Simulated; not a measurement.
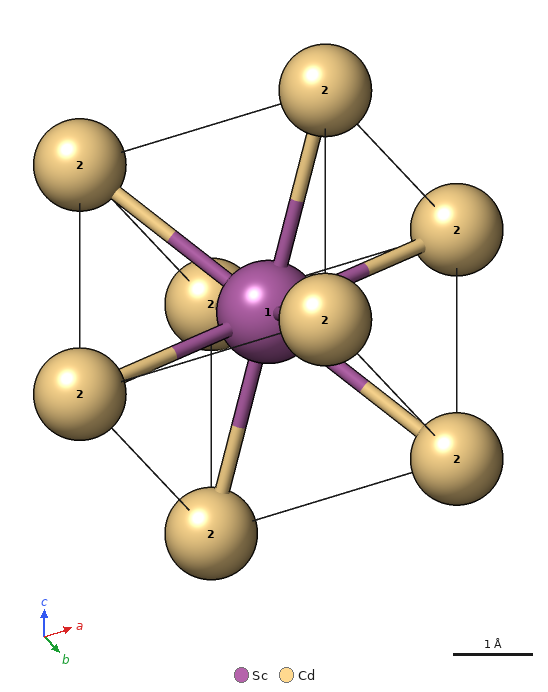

The starting point is a symmetric starting cell of ScCd. A ball-and-stick model of the cell of the calculation, seen from a free direction.

These are results of DFT PBE, scalar-relativistic, plane waves, PAW, not measurements. Settings: plane-wave cutoff 420 eV; k-point mesh 12 × 12 × 12; occupations gaussian; smearing width 0.1 eV; no spin polarisation.

Change: All lengths are scaled by +3.0 % (volume +9.4 %), the atoms keeping their fractional coordinates. No relaxation follows. The starting cell wasn't computed here and needn't be at equilibrium, so the pressure needn't be due to the change alone.

### Predict the response.

Among the bonded contacts that change: Cd–Sc 3.054 → 3.147 Å. The space group stays Pm-3m (No. 221). The pressure is −4.3 GPa (not all of it need come from the change, since the unchanged cell can be under pressure at this level too). All forces vanish by symmetry.

Drawn alike, the variant:

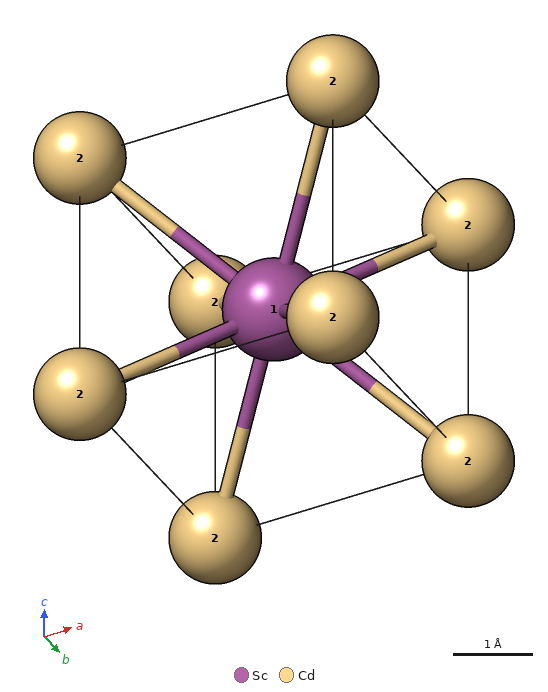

Run time: the PBE single point behind this (2 atoms in its input) took 3.6 s on one thread (processor not recorded). The program was a development build.
